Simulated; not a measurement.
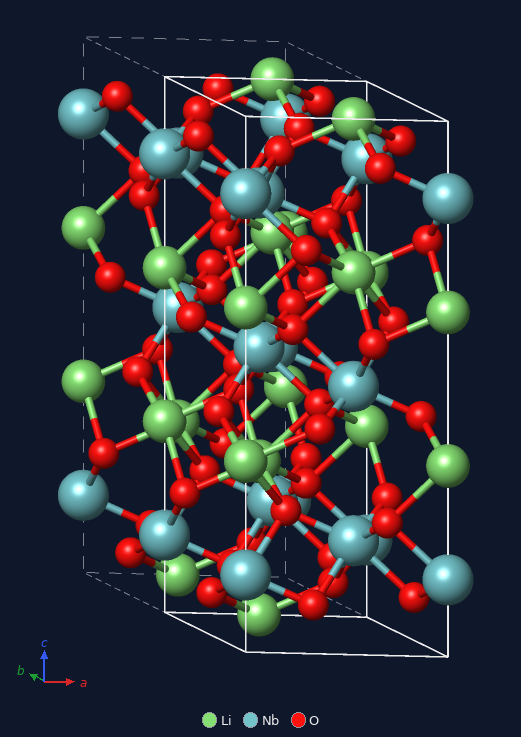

The figure gives a ball-and-stick picture of the atoms, viewed slightly off an axis. A block of 1×2×1 cells is shown, with one conventional unit cell in solid outline.

The composition is LiNbO$_{3}$.

Question: What lies around Nb?

Answer: Six O in a distorted octahedral arrangement. Some metal-metal contacts may not be counted.

Question: What is the coordination of Li?

Answer: Each Li has six O in a distorted octahedral arrangement. Some metal-metal contacts may not be counted.

Question: How do the bonded atoms link up through the crystal?

Answer: With all bonds counted the structure is a three-dimensional framework. Leaving out the bonds to Li, what remains is NbO3 layers parallel to (001).

The model was built from a structure as deposited in the Crystallography Open Database. Earlier steps of the study, as a rule a relaxation of our own, may have changed the cell and positions, so they can lie some per cent off the listed ones. It went into a calculation with the program.

Timing: a run of the LDA single point behind this (10 atoms in its input) took 3.6 s of wall time on 2 threads of Intel Xeon 6975P-C (Granite Rapids), with a peak memory of 0.49 GiB. The host was shared, so the time is rough. The program was a development build.
